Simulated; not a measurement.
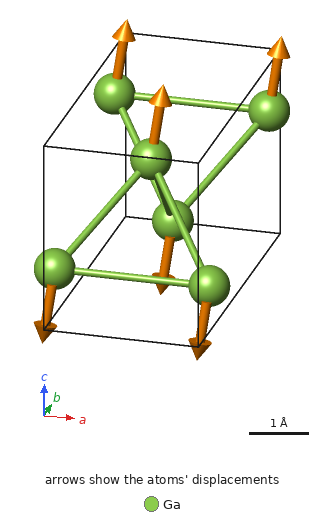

Phonons of solid Ga relaxed at 3 GPa, space group C2/c (No. 15), at the zone centre. The optical levels lie at 52, 136, 212 cm⁻¹. One mode is drawn. The orange arrows give the relative displacements of the atoms. Style: ball-and-stick. Shown: the conventional cell (2 times the calculation's cell), slightly off an axis. Lengths and directions refer to the drawn axes.

Method: DFT LDA, scalar-relativistic, plane waves, PAW. (plane-wave cutoff 420 eV; k-point mesh 16 × 16 × 12; occupations fermi dirac; smearing width 0.15 eV; target pressure 3 GPa; no spin polarisation)

The frequencies depend somewhat on the k-mesh and the smearing.

### Which of these frequencies is the drawn mode's?

The level at 136 cm⁻¹. This is the B_g mode, optical level 2 of 3, counted from below, Raman-active by symmetry. All motion is roughly along [1 0 3]; atoms of one kind move against one another, with no net shift of their sublattice.

The LDA phonon run behind this took 3.6 min of wall time on one thread of Arm Neoverse V1, with a peak memory of 1.6 GiB. Command: `dft run input.yaml --threads 1 --pin off --max-ram 3072MiB --backend cpu --events-out ev --progress --plain --runs-dir out`. The host was shared, and the program was a development build.
